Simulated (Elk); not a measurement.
System: HfO₂, space group P4_2/nmc (No. 137), 6 atoms in the cell.

```cif
data_structure
_symmetry_space_group_name_H-M 'P 1'
_symmetry_Int_Tables_number 1
_cell_length_a 3.5580
_cell_length_b 3.5580
_cell_length_c 5.1719
_cell_angle_alpha 90.000
_cell_angle_beta 90.000
_cell_angle_gamma 90.000
_cell_volume 65.47
loop_
_atom_site_label
_atom_site_type_symbol
_atom_site_fract_x
_atom_site_fract_y
_atom_site_fract_z
_atom_site_occupancy
Hf1 Hf 0.00000 0.00000 0.00000 1
Hf2 Hf 0.50000 0.50000 0.50000 1
O1 O 0.00000 0.50000 0.19721 1
O2 O 0.50000 0.00000 0.30279 1
O3 O 0.50000 0.00000 0.80279 1
O4 O 0.00000 0.50000 0.69721 1
```

Elk 11.2.3 (patched build); PBEsol, all-electron APW+lo, no spin polarisation, no spin-orbit coupling, 8×8×5 k mesh.

Predict the main features of the band structure. The path is Γ–X–M–Γ–Z–R–A–Z.

The bands leave a gap. The gap along this path is 4.65 eV and indirect, from the valence-band top at Z to the conduction-band bottom at Γ; the smallest direct gap is 4.72 eV, at Γ. At A the top valence band lies only 0.02 eV lower. Two bands meet at the valence-band top at Z: it is doubly degenerate (spin aside). The top valence band spans 1.0 eV and the lowest conduction band 1.3 eV. The direct gaps are 6.24 eV at M, 6.18 eV at R and 4.72 eV at Γ.

Spin-orbit coupling is left out, which matters for Hf. LDA, GGA and most meta-GGA functionals understate gaps. The usual form of HfO2 is monoclinic.

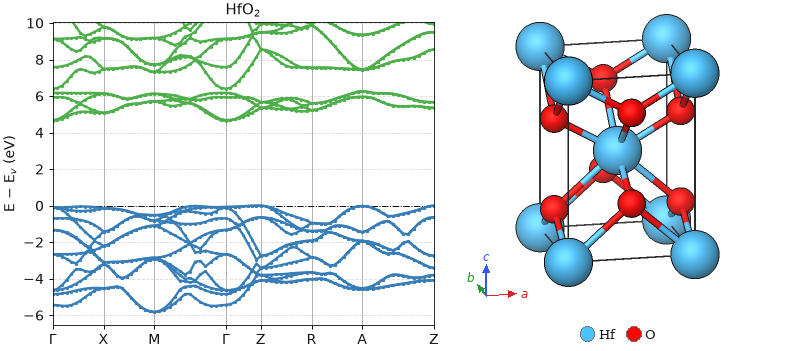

Band structure, beside the structure. Energies are counted from the top of the valence band. The path runs straight from each named point to the next.

The PBEsol band structure behind this (6 atoms in its input) took 3.3 min of wall time on 8 threads of Intel Xeon at 2.5 GHz (Skylake/Cascade Lake). The command was `OMP_NUM_THREADS=8 elk`. The host was shared with other jobs.
